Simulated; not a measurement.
# Single-point calculation of MoS₂ (part 2 of 2)

Continued. System: MoS₂ (6 atoms in the cell). Method: DFT LDA+U, scalar-relativistic, plane waves, PAW, Ueff = 3 eV on Mo atom 1 d; Ueff = 3 eV on Mo atom 4 d, spin-polarised; cutoff 420 eV, 7×7×7 k-mesh, Gaussian smearing of 0.05 eV, collinear spins. The structure derives from an entry of the Crystallography Open Database. It belongs to a series of runs on one base structure; here: ferromagnetic start, free, natural orbitals of the symmetric run filled by rank.

Geometry of the input (Å; fractional positions):
```
1.5815  -0.9131  12.2467
-1.5815  -0.9131  12.2467
0.0000  -3.6523  12.2467
Mo 0.0000  0.0000  0.0000
S  0.7484  0.7484  0.6258
S  0.5849  0.5849  0.7075
Mo 0.0000  0.0000  0.5000
S  0.7484  0.7484  0.1258
S  0.5849  0.5849  0.2075
```

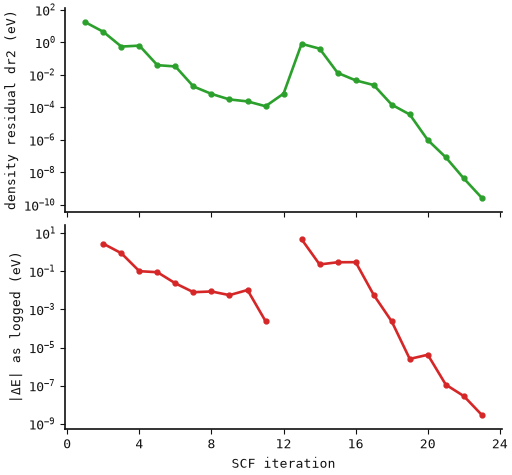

**Figure 1.** Convergence of the self-consistent field: density residual dr2 and size of the energy change against the SCF iteration. The residual falls unevenly and jumps up by a factor of two or more 2 times on the way down.

```
SCF converged after 23 iterations
Magnetization: 0.0000 μB (26.0000 up, 26.0000 down)
Absolute magnetization: 0.0000 μB (∫|ρ↑−ρ↓|, with the PAW one-centre terms)
Spin contamination: 0.0000 ħ² per cell (⟨S²⟩ above its minimum at these occupations)
Per-site moments (μB) at R_I (Å): [(6.654888935189243e-7, 0.9752095162014326), (-2.921695061046796e-7, 0.9752095162014326), (-2.7580367624568367e-7, 0.9753699509158839), (6.654888935189243e-7, 0.9752095162014326), (-2.9216950610467984e-7, 0.9752095162014326), (-2.7580367624568436e-7, 0.9753699509158839)]
Free energy (F): -13162.248167 eV
Harris-Foulkes:  -13162.248167 eV  (|F-HF|=1.20e-10)
Internal energy: -13162.248167 eV  (E = F + TS)
E sigma→0 (E₀):  -13162.248167 eV
Fermi energy:    11.305184 eV
--- Per-component energies (eV) ---
  E_band       = -320.342367
  E_kinetic    = 1321.096383
  E_local      = -4075.218344  (includes V_loc(G=0)·N_el)
  E_nonlocal   = 413.185099
  E_hartree    = 1575.991610
  E_xc         = -754.115573
  E_vxc        = -813.766023  (∫ρ·V_xc dr)
  E_hubbard    = 7.414646  (on-site DFT+U / exact-exchange correction)
  E_vhub       = -0.902662  (the Hubbard potential's part of the band-sum identity)
  E_paw        = -8454.045461  (= ΣΔE_a)
  E_vpaw       = -316.720873  (= ΣTr[D̂ρ^β])
  E_aug_tail   = 0.000040  (compensation charges beyond the density's cutoff)
  E_ewald      = -3198.114990
  E_core_change = 1.558423  (= ΣΔE_core)
  E_smearing   = -0.000000  (= −TS)
  E_closure    = 0.000000  (closes the sum)
  Σ components = -13162.248167   (vs F -13162.248167, Δ=0.00e0)
--- Specified on-site occupations, and those of the state reported ---
  electrons in the specified blocks: 4.2000 specified, 10.4880 found
  site 0 (l=d) ↓: largest change of an orbital's occupation 0.5834; electrons 0.1000 specified, 2.6220 found; spectral distance 1.1328
  site 3 (l=d) ↓: largest change of an orbital's occupation 0.5834; electrons 0.1000 specified, 2.6220 found; spectral distance 1.1328
  site 0 (l=d) ↑: largest change of an orbital's occupation 0.5140; electrons 2.0000 specified, 2.6220 found; spectral distance 1.0016
  site 3 (l=d) ↑: largest change of an orbital's occupation 0.5140; electrons 2.0000 specified, 2.6220 found; spectral distance 1.0016
--- Forces (eV/Å), atoms counted from 1 ---
  atom   1  Mo     0.00000000     0.00000139    -0.00149247
  atom   2  S     -0.00000000    -0.00000014     0.81074057
  atom   3  S     -0.00000000    -0.00000027    -0.80924873
  atom   4  Mo     0.00000000     0.00000139    -0.00149247
  atom   5  S     -0.00000000    -0.00000014     0.81074057
  atom   6  S     -0.00000000    -0.00000027    -0.80924873
  max |Σ_I F_I| component: 1.96e-6 eV/Å
--- Stress (GPa, compression-positive) ---
       -1.074396       0.000000       0.000000
        0.000000      -1.074388      -0.000001
        0.000000      -0.000001       6.090686
  P = ⅓ Tr σ = 1.3140 GPa (13.140 kbar)
--- Band table (eV; the first three rows and the last of 200) ---
  k-point 0 ↑: bands = ["-50.5119", "-50.5117", "-24.7377", "-24.7376", "-24.5335", "-24.5335", "-24.5335", "-24.5335", "-4.3128", "-4.0950", "-2.8421", "-2.4470", "3.6659", "4.5840", "7.0762", "7.0762", "7.0880", "7.0880", "7.4663", "8.4119", "8.4119", "8.4366", "8.4366", "9.6334", "9.7218", "10.8866", "12.9402", "12.9402", "13.0238", "13.0238", "13.2832", "13.2832", "13.4056", "13.4056"]
  k-point 1 ↑: bands = ["-50.5035", "-50.5033", "-24.7213", "-24.7213", "-24.6151", "-24.6151", "-24.5518", "-24.5518", "-4.0002", "-3.7891", "-2.7105", "-2.3568", "3.9991", "4.8799", "6.5271", "6.5380", "6.8032", "7.4084", "7.4221", "7.5642", "7.9735", "7.9961", "8.7313", "9.5505", "9.8830", "10.2666", "12.5583", "12.7580", "12.9278", "12.9383", "13.0345", "13.0689", "13.4742", "13.5583"]
  k-point 2 ↑: bands = ["-50.4850", "-50.4850", "-24.7941", "-24.7941", "-24.6845", "-24.6844", "-24.5926", "-24.5926", "-3.2114", "-3.0363", "-2.3825", "-2.1413", "4.3938", "4.8553", "5.8631", "5.9488", "6.1712", "6.3092", "7.2339", "7.2496", "8.2115", "8.2304", "8.4830", "8.9713", "9.1452", "9.2455", "12.0786", "12.4273", "12.4736", "12.8980", "13.2858", "13.7475", "14.2926", "14.3751"]
  k-point 99 ↓: bands = ["-50.5034", "-50.5034", "-24.7213", "-24.7213", "-24.6151", "-24.6151", "-24.5518", "-24.5518", "-3.9141", "-3.8990", "-2.5363", "-2.5111", "4.3441", "4.4071", "6.5148", "6.5372", "7.2720", "7.3162", "7.4082", "7.4225", "7.9696", "7.9999", "8.9802", "8.9834", "10.1776", "10.1850", "12.6752", "12.6902", "12.9245", "12.9759", "13.0082", "13.0513", "13.4820", "13.5472"]
Occupation matrices written to [file]
--- Löwdin populations: 6 sites ---
  site symbol       q [e]    m [muB]
     0     Mo     13.7425     0.0000
     1      S      6.0233    -0.0000
     2      S      6.0267    -0.0000
     3     Mo     13.7425     0.0000
     4      S      6.0233    -0.0000
     5      S      6.0267    -0.0000
  spilling = 0.007978 (of n_electrons = 52.000000)
--- Occupation matrices: 2 shells (run DFT+U table (all-electron-ortho-atomic); ε = 1.10e-3) ---
  Mo0 d_4D: site group C3v (3m)
  Mo0 d_4D up     Tr n = 2.6220  λ = 0.475 0.475 0.534 0.534 0.603  [2× xz 0.50 E(1.00) | 2× x2-y2 0.50 E(1.00) | z2 1.00 A1(1.00)]
  Mo0 d_4D dn     Tr n = 2.6220  λ = 0.475 0.475 0.534 0.534 0.603  [2× xz 0.50 E(1.00) | 2× x2-y2 0.50 E(1.00) | z2 1.00 A1(1.00)]
  specified occupation → Mo0 d_4D up: matrix, ‖Δ‖_F = 1.0016, Tr Δ = -0.6220, displaced = 1.1136, d_λ = 1.0016; orbital distance = 0.7071
  specified occupation → Mo0 d_4D dn: matrix, ‖Δ‖_F = 1.1328, Tr Δ = -2.5220, displaced = 1.2610, d_λ = 1.1328; orbital distance = 0.0000
  Mo3 d_4D: site group C3v (3m)
  Mo3 d_4D up     Tr n = 2.6220  λ = 0.475 0.475 0.534 0.534 0.603  [2× xz 0.50 E(1.00) | 2× x2-y2 0.50 E(1.00) | z2 1.00 A1(1.00)]
  Mo3 d_4D dn     Tr n = 2.6220  λ = 0.475 0.475 0.534 0.534 0.603  [2× xz 0.50 E(1.00) | 2× x2-y2 0.50 E(1.00) | z2 1.00 A1(1.00)]
  specified occupation → Mo3 d_4D up: matrix, ‖Δ‖_F = 1.0016, Tr Δ = -0.6220, displaced = 1.1136, d_λ = 1.0016; orbital distance = 0.7071
  specified occupation → Mo3 d_4D dn: matrix, ‖Δ‖_F = 1.1328, Tr Δ = -2.5220, displaced = 1.2610, d_λ = 1.1328; orbital distance = 0.0000
  Tr n, λ and their labels are of the run-group-symmetrised matrices; stabiliser: 24 of 24 elements of G0×{1,Θ} (closed), max defect 8.3e-6 at τ = 2.3e-4
```

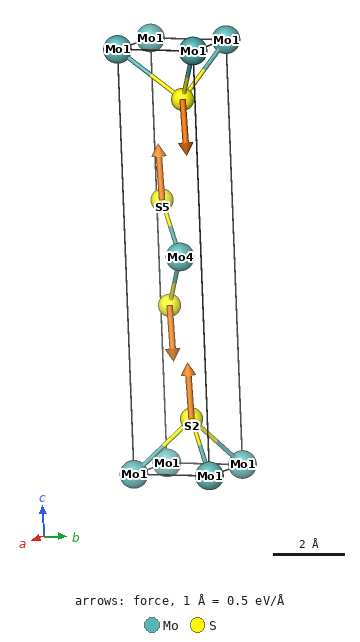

**Figure 2.** Forces on the atoms as orange arrows (ball-and-stick view of the reduced cell, seen slightly off an axis; atoms are numbered from 1 in the order of the input); the smallest are left out. The largest act on all 4 S atoms (0.81 eV/Å). The geometry is not a stationary point of this energy.

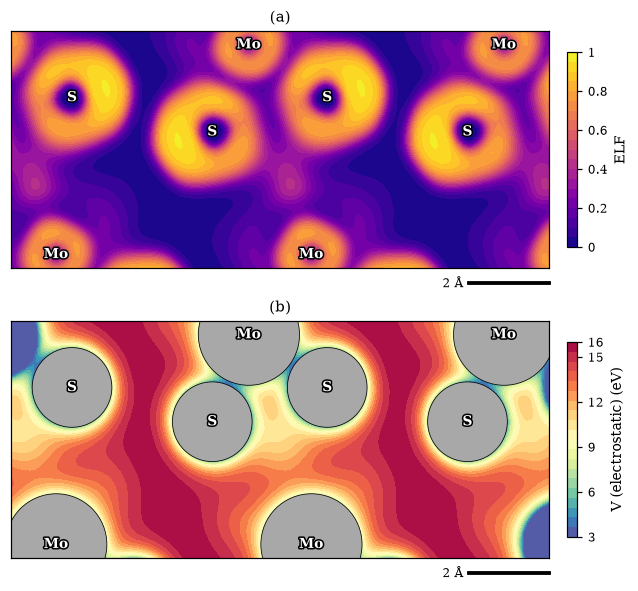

**Figure 3.** (a) electron localisation function; (b) electrostatic potential (local pseudopotential plus Hartree) felt by an electron on the (11̄0) plane of the calculation cell. Grey discs, where drawn, cover atomic cores. The section cuts through Mo and S sites. Mo–S (2.36 Å): the ELF is about 0.45 at the midpoint. The strong features right at Mo lie inside the PAW spheres (semicore, d or f shells) and say nothing about bonding. Outside the cores the potential energy rises away from the atoms and is highest about 2.3 Å from the nearest atoms; outside the discs it spans about 13 eV, and its zero is arbitrary. In a PAW calculation such maps are meaningful between the atoms, not at the nuclei.

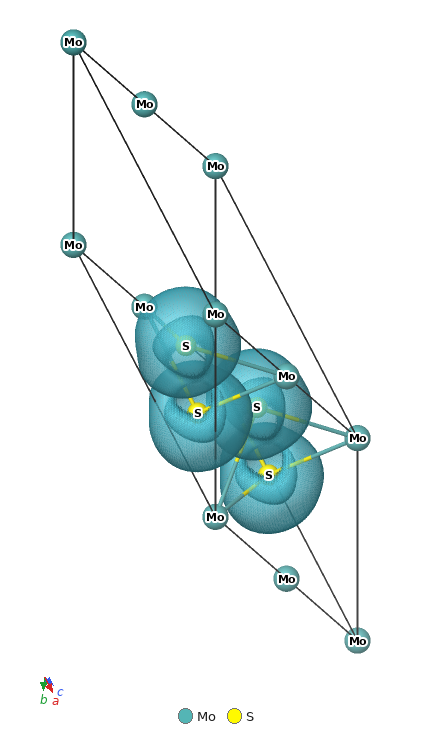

**Figure 4.** Isosurface of the electron localisation function at 0.75 (cyan), seen at an oblique angle. Core shells and regions of very low density are left out. Sticks mark near contacts. The outline is the calculation cell. Along the contacts the grid gives the following. Mo–S (2.36 Å): the ELF is about 0.45 at the midpoint.

Summary:

| quantity | value |
| --- | --- |
| outcome | converged |
| space group (tolerance 0.01 Å) | R3m (160) |
| electrons treated | 52 |
| free energy | −13162.2482 eV |
| Fermi energy | 11.305 eV |
| gap on the k-point mesh | 0.84 eV |
| net moment of the cell | 0.00 μB |
| integrated absolute moment | 0.00 μB |
| pressure | 1.31 GPa |
| largest force (length of the vector) | 0.811 eV/Å |
| hardware | 4 threads of Arm Neoverse V2, 24 GiB of memory available, shared host |
| wall time | 53 s (CPU time 3.4 min) |
| peak memory | 0.85 GiB |

Notes:

The program warns: starting moments were lost or changed; the typed occupations were not kept; the occupation matrices lower the symmetry.
